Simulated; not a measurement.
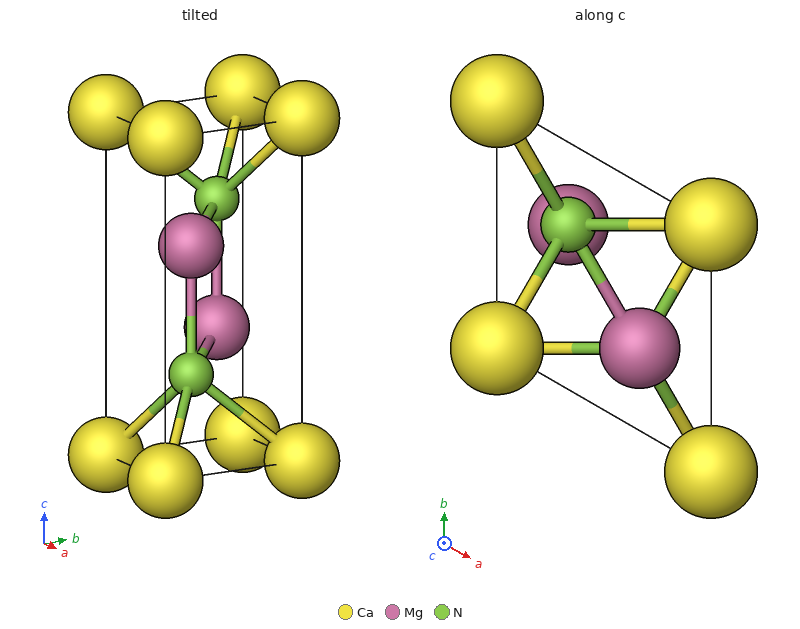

We look at a ball-and-stick model of the crystal slightly off an axis and along the c axis. The conventional unit cell is drawn as a box.

CaMg2N2, CaAl₂Si₂ type, space group P-3m1 (No. 164), a = 3.555 Å, b = 3.555 Å, c = 6.117 Å, α = 90.00°, β = 90.00°, γ = 120.00°. The cell started as a structure listed in the Materials Project. Earlier steps of the study may have refined or changed the cell and positions. It went into a calculation with the program.

This one geometry was computed with an electronic-structure code (DFT, plane waves, PAW) at three levels of theory: PBE, PBEsol and r2SCAN.

Question: Which level gives the highest pressure at this volume, and what does that say about its equilibrium volume?

Answer: Highest: PBE (0.0 GPa), which points to the largest equilibrium volume. Lowest, with the smallest volume: PBEsol (-2.9 GPa) and r2SCAN (-2.6 GPa). Levels within 0.5 GPa of each other can't be told apart.

Question: How does the band gap change with the level of theory?

Answer: PBEsol: a gap of 1.96 eV, direct; PBE: a gap of 2.02 eV, direct; r2SCAN: a gap of 2.59 eV, direct.

Question: Collect the results in a table.

Answer:
| level | cutoff (eV) | k-mesh of the run's cell | gap (eV) | pressure (GPa) |
| --- | --- | --- | --- | --- |
| PBE | 420 | 9×9×6 | 2.02 | 0.0 |
| PBEsol | 420 | 9×9×6 | 1.96 | -2.9 |
| r2SCAN | 500 | 9×9×6 | 2.59 | -2.6 |

Gaps are taken on the k-mesh or band path of each run.

Wall times with 5 atoms in the input: PBE single point, 45 s; PBEsol single point, 47 s; r2SCAN single point, 67 s. They ran on one thread (processor not recorded). Each time covers all that its run computed. The program was a development build.
